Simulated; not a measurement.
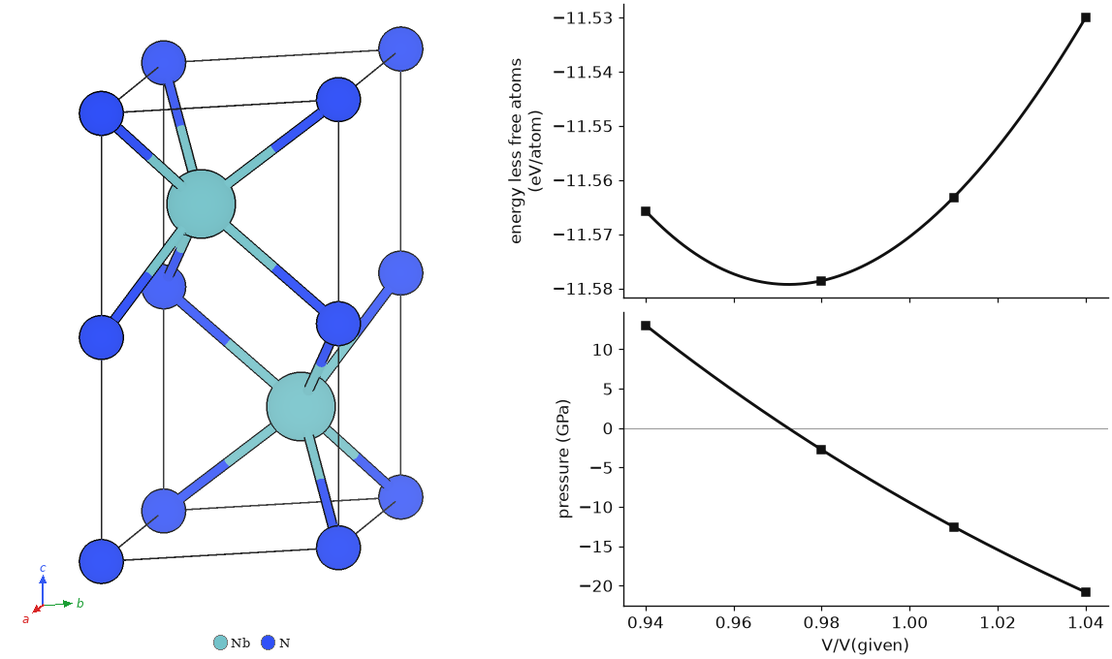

The figure shows the energy less free atoms and pressure against V/V(given) for NbN, space group P6_3/mmc (No. 194). The conventional cell is drawn beside the plot.

Cell as given: a = 2.967 Å, b = 2.967 Å, c = 5.538 Å, α = 90.00°, β = 90.00°, γ = 120.00°; 4 atoms.

Calculation: periodic Kohn-Sham DFT of a crystal at fixed atoms, scaled to the stated factor times the given cell; pressure positive in compression, energy less spherical unpolarised free atoms. Level: LDA.

```tsv
setting	value
method	all-electron LAPW
relativity	scalar
k mesh	13×13×6
occupations	Fermi–Dirac
smearing width	0.03 eV
basis error target	0.5 (meV/atom)
nucleus	Gaussian
```

V(given) is 10.56 Å³/atom.

Give the values behind the plot as a table.

| V/V(given) | energy less free atoms (eV/atom) | pressure (GPa) |
| --- | --- | --- |
| 0.94 | −11.5657 | 13.1 |
| 0.98 | −11.5786 | −2.7 |
| 1.01 | −11.5632 | −12.5 |
| 1.04 | −11.5300 | −20.8 |

Note: the atomic fractions, and in a volume scan the shape, are frozen while scaling, which makes layered, chain and framework solids too stiff.

Time and hardware: 4 timed runs behind this (inputs of 4 atoms) took 84 to 88 s of wall time each, on one thread of Arm Neoverse V1. Launch command: `dft run input.yaml --threads 1 --pin off --max-ram 4096MiB --backend cpu --events-out ev --progress --plain --runs-dir out`. The hosts were shared, so the times are rough. The program was a development build.
